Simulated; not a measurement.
Nudged elastic band, with input and output: NiSi32 (part 1 of 3)

NiSi32 (defect cell, 33 atoms in the cell), computed with DFT PBEsol, scalar-relativistic, plane waves, PAW, no spin polarisation.

The structure derives from a Materials Project entry. It belongs to a series of runs on one base structure; here: climbing-image band for the jump of Ni by 0.94 A.

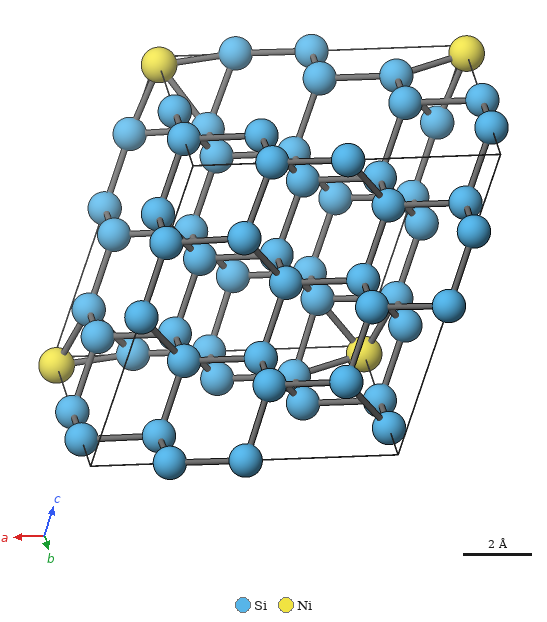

Fig. 1: The structure as given in the input (ball-and-stick view of the cell of the calculation, seen at an oblique angle).

Input
```yaml
crystal:
  lattice:
    - [-5.4338342764, 5.4338342764, -5.4338342764]
    - [5.4338342764, -5.4338342764, -5.4338342764]
    - [-5.4338342764, -5.4338342764, 5.4338342764]
  atoms:
    - { symbol: Si, position: [0.5008650641, -0.0004850688, 0.250932586] }
    - { symbol: Si, position: [0.2509325591, 0.9995137165, 0.5008550639] }
    - { symbol: Si, position: [0.9999997613, 0.9958157848, 0.7415646426] }
    - { symbol: Si, position: [0.7490275889, 0.7485429428, 0.2499125074] }
    - { symbol: Si, position: [0.7416058502, 0.9958136086, 0.999999399] }
    - { symbol: Si, position: [0.5016663067, 0.7520256685, 0.5016673441] }
    - { symbol: Si, position: [0.249918326, 0.7485528673, 0.7490365674] }
    - { symbol: Si, position: [2.9226e-06, 0.5011800825, 0.2494766091] }
    - { symbol: Si, position: [0.9999929372, 0.7539729995, 0.9999969595] }
    - { symbol: Si, position: [0.7500857494, 0.4986541498, 0.4991403735] }
    - { symbol: Si, position: [0.499127619, 0.4986423428, 0.7500817271] }
    - { symbol: Si, position: [0.2584721869, 0.2542869395, 0.2584702243] }
    - { symbol: Si, position: [0.2494690414, 0.5011761218, 1.3639e-06] }
    - { symbol: Si, position: [1.0000002387, 0.2503463922, 0.498335684] }
    - { symbol: Si, position: [0.7504951887, 0.2516857136, 0.7504935321] }
    - { symbol: Si, position: [0.4983433054, 0.2503381422, 6.01e-07] }
    - { symbol: Si, position: [0.7502563793, 0.2496618578, 0.5000105487] }
    - { symbol: Si, position: [0.5000097015, 0.2496543646, 0.750253652] }
    - { symbol: Si, position: [0.2497261633, 0.2520594992, 6.409e-06] }
    - { symbol: Si, position: [-2.18795e-05, 0.0006623498, 0.495657499] }
    - { symbol: Si, position: [1.63201e-05, 0.252056836, 0.2497149145] }
    - { symbol: Si, position: [0.7503068056, 0.0023495773, 0.7502989259] }
    - { symbol: Si, position: [0.4956846914, 0.0006609087, -1.88455e-05] }
    - { symbol: Si, position: [0.2502339298, 0.7496457797, 0.4999689087] }
    - { symbol: Si, position: [0.2522540955, 0.0007031353, 0.2522476541] }
    - { symbol: Si, position: [1.11316e-05, 0.7484479412, 0.7477507487] }
    - { symbol: Si, position: [0.7477415011, 0.7484304983, 5.1301e-06] }
    - { symbol: Si, position: [0.5043417949, 0.5050270929, 0.5043446039] }
    - { symbol: Si, position: [0.4999631834, 0.7496407027, 0.2502310674] }
    - { symbol: Si, position: [0.2497388708, 0.4993981919, 0.7497693309] }
    - { symbol: Si, position: [-2.27988e-05, 0.5024766381, -1.94969e-05] }
    - { symbol: Si, position: [0.7497675985, 0.4993944445, 0.2497439347] }
    - { symbol: Ni, position: [0.0001104045, 0.0751622849, 5.64036e-05] }
basis:
  ecutwfc: 420
  xc_grid: 2
kpoints:
  mp_grid: { grid: [2, 2, 2], shift: [0.5, 0.5, 0.5] }
hamiltonian:
  xc: pbesol
scf:
  occupations: { method: gaussian, width: 0.02 }
output:
  forces: true
neb:
  images: 5
  f_tol: 0.05
  max_iterations: 70
  order_check: false
  final_atoms:
    - { symbol: Si, position: [0.4999631834, 0.0003224807, 0.249732116] }
    - { symbol: Si, position: [0.2497388708, 1.0003406789, 0.4999695399] }
    - { symbol: Si, position: [1.0000163201, 0.9979594841, 0.7503014056] }
    - { symbol: Si, position: [0.7502563793, 0.7505945214, 0.2502458306] }
    - { symbol: Si, position: [0.7503068056, 0.9979572283, 1.0000078796] }
    - { symbol: Si, position: [0.4956846914, 0.7450237827, 0.4957035369] }
    - { symbol: Si, position: [0.2502339298, 0.7505881501, 0.7502650211] }
    - { symbol: Si, position: [1.11316e-05, 0.5015631905, 0.252260383] }
    - { symbol: Si, position: [0.9999772012, 0.7475005631, 0.9999966981] }
    - { symbol: Si, position: [0.7497675985, 0.500373154, 0.5000236638] }
    - { symbol: Si, position: [0.5000097015, 0.5003553369, 0.7497560495] }
    - { symbol: Si, position: [0.2497261633, 0.2476666641, 0.2497197543] }
    - { symbol: Si, position: [0.2522540955, 0.5015509602, 6.4414e-06] }
    - { symbol: Si, position: [0.9999781205, 0.2493157707, 0.5043206215] }
    - { symbol: Si, position: [0.7477415011, 0.2493110028, 0.747736371] }
    - { symbol: Si, position: [0.5043417949, 0.249314702, -2.8091e-06] }
    - { symbol: Si, position: [0.7490275889, 0.2504846461, 0.4991150815] }
    - { symbol: Si, position: [0.499127619, 0.2504852762, 0.7490458919] }
    - { symbol: Si, position: [0.2584721869, 0.2541852474, 1.9626e-06] }
    - { symbol: Si, position: [2.387e-07, -0.0003461535, 0.5016645547] }
    - { symbol: Si, position: [-2.387e-07, 0.2541839765, 0.2584351187] }
    - { symbol: Si, position: [0.7416058502, -0.0042077584, 0.7416064512] }
    - { symbol: Si, position: [0.5016663067, -0.0003593618, -1.0374e-06] }
    - { symbol: Si, position: [0.249918326, 0.7513654587, 0.5008817586] }
    - { symbol: Si, position: [0.2494690414, -0.0017070804, 0.2494676775] }
    - { symbol: Si, position: [2.9226e-06, 0.7488228402, 0.7505263135] }
    - { symbol: Si, position: [0.7504951887, 0.7488094751, 1.6566e-06] }
    - { symbol: Si, position: [0.4983433054, 0.4980051632, 0.4983427044] }
    - { symbol: Si, position: [0.5008650641, 0.7513501329, 0.2499324781] }
    - { symbol: Si, position: [0.2509325591, 0.5014188427, 0.7500774952] }
    - { symbol: Si, position: [-7.0628e-06, 0.4960199376, -4.0224e-06] }
    - { symbol: Si, position: [0.7500857494, 0.5014315996, 0.2509453759] }
    - { symbol: Ni, position: [0.0001104045, 0.1749481196, 5.40009e-05] }
```

Hardware: 8 threads of Intel Xeon @ 2.50GHz (Skylake/Cascade Lake), 189 GiB of memory available, shared host.

Launch command:
```bash
dft run input.yaml --threads 8 --pin off --max-ram 20480MiB --backend cpu --events-out ev --progress --plain --runs-dir out
```

Log
```
Warning: neb: disabling space-group detection — the band's intermediate images generally break the endpoint symmetry, so no spatial operation reduces the k-mesh or symmetrises the density, except that a semilocal band can use its path's symmetry ahead of convergence; time reversal is kept, so that k and −k are solved as one point where they differ and the mesh holds both, and exact exchange and, on two spinor components, a DFT+U term hold to it where the run has them: on two components no moment then forms, and a state that bears one, which a typed moment (crystal.atoms[].spin; refused beside efield: under a hybrid functional) reaches, can lie lower, under hf by electronvolts; crystal.symmetry.detect: false (a key that needs symmetry detection or time reversal refuses this as the deck is read) with time_reversal: false beside it drops time reversal too
Engine: dft, x86_64-unknown-linux-gnu
Pseudopotentials: kind: paw
Pseudopotential: Si, paw, valence charge 4, recommended cutoff 420 eV (normal), Si.paw
Pseudopotential: Ni, paw, valence charge 18, recommended cutoff 420 eV (normal), Ni.paw
Functional definition: PBEsol
  exchange = pbesol_x
  correlation = pbesol_c
parallel-image band execution: 5 concurrent image workers
NEB image 0
Crystal: 33 atoms, lattice volume = 641.770 Å³
Basis set: ecut = 420 eV, 12527 PW (Γ), exchange–correlation on 128×128×128 points (8 copies of the dense FFT grid, shifted against one another)
Bands: 106, of which v1, the nominal top of the filled ones, is band 73 counted from 1 (72 counted from 0)
Symmetry: 1 space group operations
k-points: 4 of 8 (time reversal used)
Non-local potential: Si, projectors of the file, l = 0: 2, l = 1: 2, l = 2: 2
Non-local potential: Ni, projectors of the file, l = 0: 3, l = 1: 2, l = 2: 3, l = 3: 1
PAW form: soft (Blöchl's): semilocal exchange-correlation on the pseudo side does not see the compensation charge
PAW frozen core: Si, regenerated for the run's functional, and the local potential with it (the file was generated under x = pbe(κ = 0.804, μ = 0.2195149727645171), c = pbe(β = 0.06672455060314922))
PAW frozen core: Ni, regenerated for the run's functional, and the local potential with it (the file was generated under x = pbe(κ = 0.804, μ = 0.2195149727645171), c = pbe(β = 0.06672455060314922))
PAW one-centre angular grid: Si, 110 points (default); XC on 64 Gauss nodes
PAW one-centre angular grid: Ni, 590 points (default); XC on 64 Gauss nodes
Initial density: superposition of atomic densities (neutral atoms: chi_scale 0, normalization atom), corrected by the library's trained network
Initial wavefunctions: pseudopotential atomic-orbital guess
Functional: x = pbesol(κ = 0.804, μ = 0.12345679012345678), c = pbesol(β = 0.046)
SCF iter   1: F=—  HF=-25692.212199 eV  |F-HF|=—  |Δ(HF+E_count)|=         —  Δρ=3.80e-3  dr2=1.42e-1  ethr=1.77e-3  ⟨swp⟩=6.2  Hψ=1938  notcnv=0  defer=62
preconditioner: auto → Resta (q_TF=auto, 2.132 Å⁻¹)  ε∞=6.0  [insulator: Δε(μ)=0.824 eV  Ē_g=7.679 eV  σ=0.020 eV  W_gap=1.00  n_scr=86 (ndim 8)  ℏωp=17.2 eV  f_vac=0.000  D(μ)=0.00/eV (n_scr^D=0)  ε∞_Penn≈6.0]
SCF iter   2: F=—  HF=-25692.190779 eV  |F-HF|=—  |Δ(HF+E_count)|=   2.14e-2  Δρ=2.00e-3  dr2=3.96e-2  ethr=9.70e-5  ⟨swp⟩=2.0  Hψ=519  notcnv=0  defer=98
SCF iter   3: F=—  HF=-25692.182131 eV  |F-HF|=—  |Δ(HF+E_count)|=   8.65e-3  Δρ=5.37e-4  dr2=1.72e-3  ethr=2.71e-5  ⟨swp⟩=2.2  Hψ=522  notcnv=0  defer=103
SCF iter   4: F=—  HF=-25692.182222 eV  |F-HF|=—  |Δ(HF+E_count)|=   9.10e-5  Δρ=3.68e-4  dr2=5.90e-4  ethr=1.18e-6  ⟨swp⟩=2.0  Hψ=613  notcnv=0  defer=103
SCF iter   5: F=—  HF=-25692.182189 eV  |F-HF|=—  |Δ(HF+E_count)|=   3.26e-5  Δρ=8.49e-5  dr2=3.54e-5  ethr=4.04e-7  ⟨swp⟩=2.0  Hψ=613  notcnv=0  defer=103
SCF iter   6: F=—  HF=-25692.182354 eV  |F-HF|=—  |Δ(HF+E_count)|=   1.65e-4  Δρ=2.50e-5  dr2=3.98e-6  ethr=2.42e-8  ⟨swp⟩=2.0  Hψ=716  notcnv=0  defer=103
SCF iter   7: F=—  HF=-25692.182355 eV  |F-HF|=—  |Δ(HF+E_count)|=   1.15e-6  Δρ=9.75e-6  dr2=5.13e-7  ethr=2.73e-9  ⟨swp⟩=3.0  Hψ=594  notcnv=0  defer=103
SCF iter   8: F=-25692.182355 eV  HF=-25692.182355 eV  |F-HF|=1.81e-8  |Δ(HF+E_count)|=   3.81e-8  Δρ=2.05e-6  dr2=2.09e-8  ethr=6.85e-11  ⟨swp⟩=4.0  Hψ=1316  notcnv=0
SCF 1 converged in 8 iterations: F = -25692.182355 eV  dr2 = 2.09e-8
  greatest PAW one-centre occupation: 1.002 electrons in one spin orbital (limit 2), on the Ni atom at site 32 (counted from 0), in its partial waves of l = 1
NSCF: frozen V_eff on 4 k-points
NEB image 6
SCF iter   1: F=—  HF=-25692.212187 eV  |F-HF|=—  |Δ(HF+E_count)|=         —  Δρ=3.80e-3  dr2=1.42e-1  ethr=1.77e-3  ⟨swp⟩=6.2  Hψ=1941  notcnv=0  defer=54
SCF iter   2: F=—  HF=-25692.190765 eV  |F-HF|=—  |Δ(HF+E_count)|=   2.14e-2  Δρ=2.00e-3  dr2=3.96e-2  ethr=9.70e-5  ⟨swp⟩=2.0  Hψ=519  notcnv=0  defer=98
SCF iter   3: F=—  HF=-25692.182122 eV  |F-HF|=—  |Δ(HF+E_count)|=   8.64e-3  Δρ=5.32e-4  dr2=1.70e-3  ethr=2.71e-5  ⟨swp⟩=2.2  Hψ=522  notcnv=0  defer=103
SCF iter   4: F=—  HF=-25692.182215 eV  |F-HF|=—  |Δ(HF+E_count)|=   9.31e-5  Δρ=3.69e-4  dr2=5.90e-4  ethr=1.16e-6  ⟨swp⟩=2.0  Hψ=613  notcnv=0  defer=103
SCF iter   5: F=—  HF=-25692.182179 eV  |F-HF|=—  |Δ(HF+E_count)|=   3.59e-5  Δρ=8.50e-5  dr2=3.53e-5  ethr=4.04e-7  ⟨swp⟩=2.0  Hψ=613  notcnv=0  defer=103
SCF iter   6: F=—  HF=-25692.182354 eV  |F-HF|=—  |Δ(HF+E_count)|=   1.75e-4  Δρ=2.51e-5  dr2=4.00e-6  ethr=2.42e-8  ⟨swp⟩=2.0  Hψ=716  notcnv=0  defer=103
SCF iter   7: F=—  HF=-25692.182355 eV  |F-HF|=—  |Δ(HF+E_count)|=   1.15e-6  Δρ=9.79e-6  dr2=5.19e-7  ethr=2.74e-9  ⟨swp⟩=2.8  Hψ=552  notcnv=0  defer=103
SCF iter   8: F=-25692.182355 eV  HF=-25692.182355 eV  |F-HF|=1.80e-8  |Δ(HF+E_count)|=   3.87e-8  Δρ=2.05e-6  dr2=2.08e-8  ethr=6.85e-11  ⟨swp⟩=4.0  Hψ=1316  notcnv=0
SCF 2 converged in 8 iterations: F = -25692.182355 eV  dr2 = 2.08e-8
[... from here on the iterations of each SCF are left out, up to the last one ...]
NSCF: frozen V_eff on 4 k-points
NEB end point (image 0): max|allowed force component| = 3.381e-3 eV/Å (the criterion of neb.relax_end_points is 1.000e-2)
NEB end point (image 6): max|allowed force component| = 3.381e-3 eV/Å (the criterion of neb.relax_end_points is 1.000e-2)
NEB image 1
preconditioner: auto → Resta (q_TF=auto, 2.132 Å⁻¹)  ε∞=6.0  [insulator: Δε(μ)=0.801 eV  Ē_g=7.687 eV  σ=0.020 eV  W_gap=1.00  n_scr=86 (ndim 8)  ℏωp=17.2 eV  f_vac=0.000  D(μ)=0.00/eV (n_scr^D=0)  ε∞_Penn≈6.0]
SCF 3 converged in 8 iterations: F = -25692.171398 eV  dr2 = 5.16e-8
NEB image 2
preconditioner: auto → Resta (q_TF=auto, 2.132 Å⁻¹)  ε∞=6.0  [insulator: Δε(μ)=0.780 eV  Ē_g=7.691 eV  σ=0.020 eV  W_gap=1.00  n_scr=86 (ndim 8)  ℏωp=17.2 eV  f_vac=0.000  D(μ)=0.00/eV (n_scr^D=0)  ε∞_Penn≈6.0]
SCF 4 converged in 8 iterations: F = -25692.150086 eV  dr2 = 3.09e-8
NEB image 3
preconditioner: auto → Resta (q_TF=auto, 2.132 Å⁻¹)  ε∞=6.0  [insulator: Δε(μ)=0.772 eV  Ē_g=7.690 eV  σ=0.020 eV  W_gap=1.00  n_scr=86 (ndim 8)  ℏωp=17.2 eV  f_vac=0.000  D(μ)=0.00/eV (n_scr^D=0)  ε∞_Penn≈6.0]
SCF 5 converged in 8 iterations: F = -25692.139512 eV  dr2 = 2.27e-8
NEB image 4
SCF 6 converged in 8 iterations: F = -25692.150086 eV  dr2 = 1.47e-8
NEB image 5
SCF 7 converged in 8 iterations: F = -25692.171398 eV  dr2 = 5.22e-8
NEB iter   1: max|band force component| = 2.756e-1 eV/Å  barrier→ = 0.0428 eV  barrier← = 0.0428 eV  CI = image 3  Δτ_max = 0.0101 Å  (56 SCF iters)
NEB image 1
Initial density: handed on by an earlier stage of this run
Initial wavefunctions: those handed on with the density
preconditioner: auto → Resta (q_TF=auto, 2.132 Å⁻¹)  ε∞=6.0  [insulator: Δε(μ)=0.743 eV  Ē_g=7.686 eV  σ=0.020 eV  W_gap=1.00  n_scr=86 (ndim 8)  ℏωp=17.2 eV  f_vac=0.000  D(μ)=0.00/eV (n_scr^D=0)  ε∞_Penn≈6.0]
SCF 8 converged in 6 iterations: F = -25692.174773 eV  dr2 = 3.86e-9
NEB image 2
preconditioner: auto → Resta (q_TF=auto, 2.132 Å⁻¹)  ε∞=6.0  [insulator: Δε(μ)=0.717 eV  Ē_g=7.688 eV  σ=0.020 eV  W_gap=1.00  n_scr=86 (ndim 8)  ℏωp=17.2 eV  f_vac=0.000  D(μ)=0.00/eV (n_scr^D=0)  ε∞_Penn≈6.0]
SCF 9 converged in 6 iterations: F = -25692.159239 eV  dr2 = 2.63e-8
NEB image 3
preconditioner: auto → Resta (q_TF=auto, 2.132 Å⁻¹)  ε∞=6.0  [insulator: Δε(μ)=0.706 eV  Ē_g=7.688 eV  σ=0.020 eV  W_gap=1.00  n_scr=86 (ndim 8)  ℏωp=17.2 eV  f_vac=0.000  D(μ)=0.00/eV (n_scr^D=0)  ε∞_Penn≈6.0]
SCF 10 converged in 6 iterations: F = -25692.151315 eV  dr2 = 4.00e-8
NEB image 4
SCF 11 converged in 6 iterations: F = -25692.159239 eV  dr2 = 2.59e-8
NEB image 5
SCF 12 converged in 6 iterations: F = -25692.174773 eV  dr2 = 3.98e-9
NEB iter   2: max|band force component| = 1.095e-1 eV/Å  barrier→ = 0.0310 eV  barrier← = 0.0310 eV  CI = image 3  Δτ_max = 0.0064 Å  (30 SCF iters)
NEB image 1
preconditioner: auto → Resta (q_TF=auto, 2.132 Å⁻¹)  ε∞=6.0  [insulator: Δε(μ)=0.741 eV  Ē_g=7.685 eV  σ=0.020 eV  W_gap=1.00  n_scr=86 (ndim 8)  ℏωp=17.2 eV  f_vac=0.000  D(μ)=0.00/eV (n_scr^D=0)  ε∞_Penn≈6.0]
SCF 13 converged in 6 iterations: F = -25692.175348 eV  dr2 = 5.98e-10
NEB image 2
preconditioner: auto → Resta (q_TF=auto, 2.132 Å⁻¹)  ε∞=6.0  [insulator: Δε(μ)=0.713 eV  Ē_g=7.685 eV  σ=0.020 eV  W_gap=1.00  n_scr=86 (ndim 8)  ℏωp=17.2 eV  f_vac=0.000  D(μ)=0.00/eV (n_scr^D=0)  ε∞_Penn≈6.0]
SCF 14 converged in 6 iterations: F = -25692.160886 eV  dr2 = 7.37e-9
NEB image 3
preconditioner: auto → Resta (q_TF=auto, 2.132 Å⁻¹)  ε∞=6.0  [insulator: Δε(μ)=0.703 eV  Ē_g=7.685 eV  σ=0.020 eV  W_gap=1.00  n_scr=86 (ndim 8)  ℏωp=17.2 eV  f_vac=0.000  D(μ)=0.00/eV (n_scr^D=0)  ε∞_Penn≈6.0]
SCF 15 converged in 6 iterations: F = -25692.153439 eV  dr2 = 1.15e-8
NEB image 4
SCF 16 converged in 6 iterations: F = -25692.160886 eV  dr2 = 7.43e-9
NEB image 5
iter 1 solved again at ethr=1.94e-7 eV; its pass at ethr=3.10e-3 eV (dr2=2.83e-4 eV) is discarded
SCF iter   1: F=—  HF=-25692.175271 eV  |F-HF|=—  |Δ(HF+E_count)|=         —  Δρ=1.68e-4  dr2=3.30e-4  ethr=1.94e-7  ⟨swp⟩=3.0  Hψ=1559  notcnv=0
SCF iter   2: F=—  HF=-25692.175234 eV  |F-HF|=—  |Δ(HF+E_count)|=   3.71e-5  Δρ=9.07e-5  dr2=7.41e-5  ethr=1.94e-7  ⟨swp⟩=2.5  Hψ=577  notcnv=0
SCF iter   3: F=—  HF=-25692.175348 eV  |F-HF|=—  |Δ(HF+E_count)|=   1.14e-4  Δρ=3.68e-5  dr2=5.00e-6  ethr=5.08e-8  ⟨swp⟩=2.8  Hψ=654  notcnv=0
SCF iter   4: F=—  HF=-25692.175348 eV  |F-HF|=—  |Δ(HF+E_count)|=   5.46e-7  Δρ=7.57e-6  dr2=3.88e-7  ethr=3.42e-9  ⟨swp⟩=2.0  Hψ=716  notcnv=0
iter 5 did not close the SCF: its close was put off for the readings that it lacked (scf_convergence_deferred on its scf_iter line)
SCF iter   5: F=-25692.175348 eV  HF=-25692.175348 eV  |F-HF|=7.31e-10  |Δ(HF+E_count)|=   2.17e-8  Δρ=1.10e-6  dr2=1.06e-8  ethr=2.66e-10  ⟨swp⟩=2.2  Hψ=674  notcnv=0
SCF iter   6: F=-25692.175348 eV  HF=-25692.175348 eV  |F-HF|=9.46e-11  |Δ(HF+E_count)|=   1.90e-9  Δρ=2.50e-7  dr2=5.99e-10  ethr=7.28e-12  ⟨swp⟩=1.0  Hψ=1157  notcnv=0
SCF 17 converged in 6 iterations: F = -25692.175348 eV  dr2 = 5.99e-10
NEB image 1
NSCF: frozen V_eff on 4 k-points
NEB image 2
NSCF: frozen V_eff on 4 k-points
NEB image 4
NSCF: frozen V_eff on 4 k-points
NEB image 5
NSCF: frozen V_eff on 4 k-points
NEB image 3
NSCF: frozen V_eff on 4 k-points
the band table was solved once a step of the walk had ended and its energy, with any forces and stress, was formed, with the checks that follow a solve (1908 applications of the Hamiltonian). They found nothing against the state; the energy, forces and stress were not computed again (output.eigenvalues in the input reference)
NEB iter   3: max|band force component| = 3.834e-3 eV/Å  barrier→ = 0.0289 eV  barrier← = 0.0289 eV  CI = image 3  Δτ_max = 0.0000 Å  (30 SCF iters)
```

Timing: the PBEsol path search behind this (33 atoms in its input) needed 3 min on 8 threads of Intel Xeon at 2.5 GHz (Skylake/Cascade Lake). The machine was shared, and the program was a development build.
